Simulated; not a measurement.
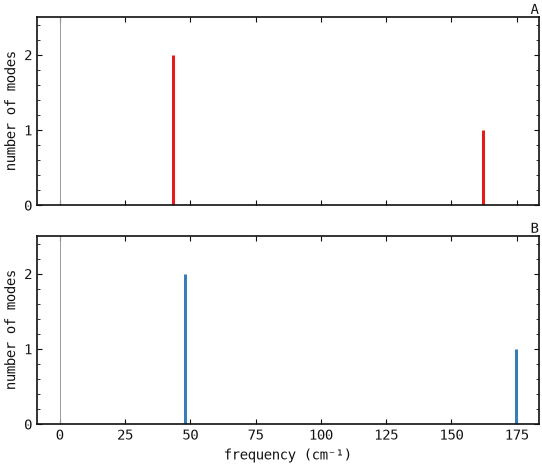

The figure compares two calculations of the zone-centre optical phonon frequencies (the three acoustic modes are left out). The first is for Au, space group P6_3/mmc (No. 194).

Cell as given: a = 2.797 Å, b = 2.797 Å, c = 4.679 Å, α = 90.00°, β = 90.00°, γ = 120.00°; 2 atoms.

Calculation: harmonic phonon frequencies at the zone centre with atoms at rest in the given cell, without the long-range term of polar modes, the three translations left out, imaginary frequencies are negative; plane waves with PAW datasets, Γ-centred k mesh. Level: LDA, no spin polarisation.

wave cutoff 420 eV; k mesh 18×18×10; occupations Fermi–Dirac; smearing width 0.15 eV; pressure 10 GPa; phonon method linear response.

In the second, the cell is expanded by 2.6 % in volume, to 16.26 Å³/atom, with its shape relaxed.

Which of A and B is the second calculation, and what did the change do?

A. The highest mode falls from 174.6 to 162.0 cm⁻¹ (−7.2 %) and the lowest optical mode falls from 48.0 to 43.4 cm⁻¹ (−10 %). The shift of the highest mode amounts to a Grüneisen parameter of 2.92.

For both, limits of the calculation: metal sensitive to the k mesh.

Cost: of two timed runs behind this (LDA phonon), the shorter took 74 s of wall time and the longer 97 s, on one thread of Arm Neoverse V2. Launch command: `dft run input.yaml --threads 1 --pin off --max-ram 3072MiB --backend cpu --events-out ev --progress --plain --runs-dir out`. The hosts were shared with other jobs. The program was a development build.
